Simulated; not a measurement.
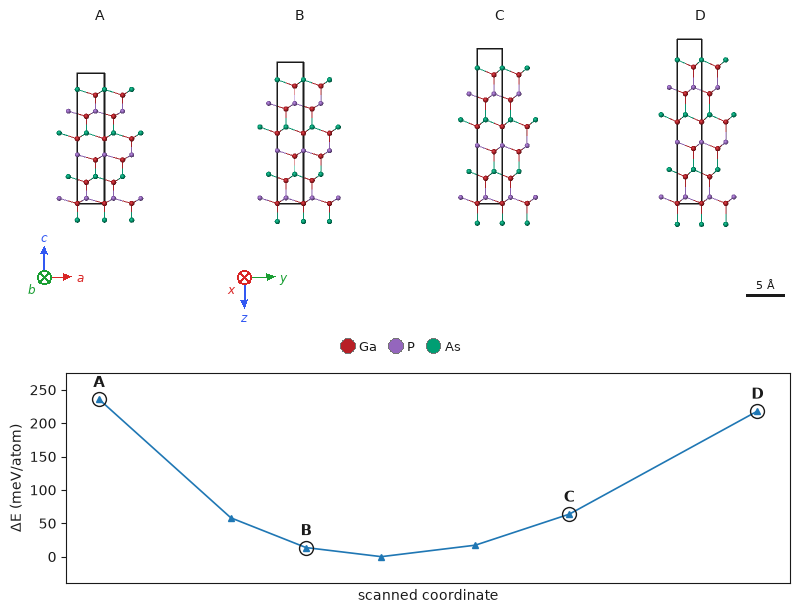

Frames of a one-coordinate scan of crystalline Ga$_{2}$AsP (R3m). x, y and z are the Cartesian axes of the input. The picture is a ball-and-stick view of the conventional cell (3 times the calculation's cell), repeated 2 × 2 × 1 with one cell outlined, seen along the b axis. Lengths and directions refer to the drawn axes.

All numbers below come from DFT r2SCAN, scalar-relativistic, plane waves, PAW. Settings: plane-wave cutoff 500 eV; k-point mesh 12 × 12 × 12; occupations gaussian; smearing width 0.05 eV; no spin polarisation. Energies (free energies at the smearing named) are counted from the cell as listed in its source, which wasn't relaxed.

> Which coordinate changes from frame to frame?

The ratio of the cell's length along z to its lengths across, counted as 1 for the reference, is changed at fixed volume (a c/a path), with the atoms kept at their fractional coordinates. In the frames the relative ratio is 0.85 (A), 0.96 (B), 1.10 (C), 1.20 (D). The lowest computed point lies at the relative ratio 1.00 (0.0 meV/atom). At the ends of the scan the energy is 235.6 meV/atom (0.85) and 218.1 meV/atom (1.20). The distortion keeps the space group R3m. At the relative ratio 1.20 the cell of the drawing goes a 3.930 → 3.698 Å, b 3.930 → 3.698 Å, c 19.252 → 21.740 Å. The band gap on the mesh, 1.46 eV in the reference, closes at 1.20.

Run times: 7 of the runs behind this (r2SCAN single point; inputs of 4 atoms) took 39 to 60 s of wall time each (median 43 s), on one thread of Intel Xeon 6975P-C (Granite Rapids). Launch command: `dft run input.yaml --threads 1 --pin off --max-ram 2560MiB --backend cpu --events-out ev --progress --plain --runs-dir out`. The hosts were shared, and the program was a development build.
